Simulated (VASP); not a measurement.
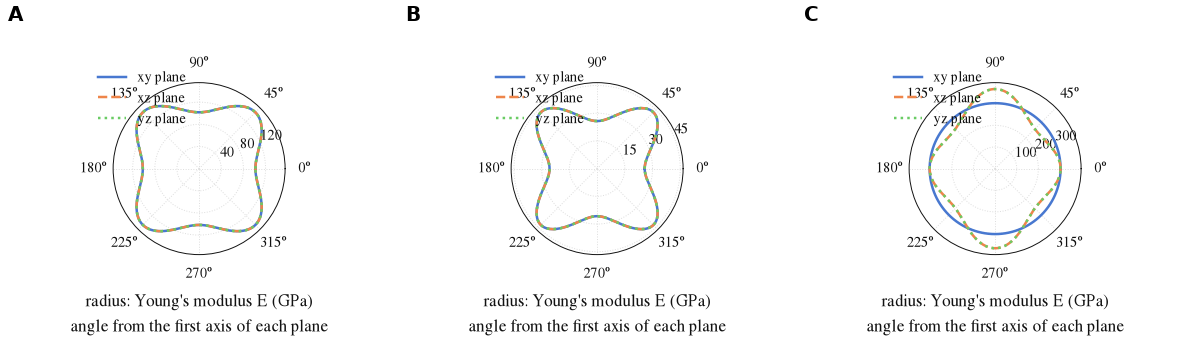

Each panel shows the Young's modulus as a function of direction in the xy, xz and yz planes for one of these solids: CdTe, F-43m (No. 216), 33.1 Å³/atom; GaN, P6_3mc (No. 186), 11.1 Å³/atom; GaP, F-43m (No. 216), 19.6 Å³/atom.

Method: plane-wave DFT, no spin polarisation; elastic constants in Voigt order on the axes of the given cell (VASP 6.6.1). Level: LDA.

> Match the panels to the solids.

A is GaP (E along x, y, z: 102, 102, 102 GPa); B is CdTe (E along x, y, z: 25.7, 25.7, 25.7 GPa); C is GaN (E along x, y, z: 303, 303, 368 GPa).

Time and hardware: 3 timed runs behind this (LDA elastic-constant) took 6.6 min to 2.1 h of wall time each, on 1 to 4 MPI ranks of various AMD EPYC and Intel Xeon processors. Shared hosts.
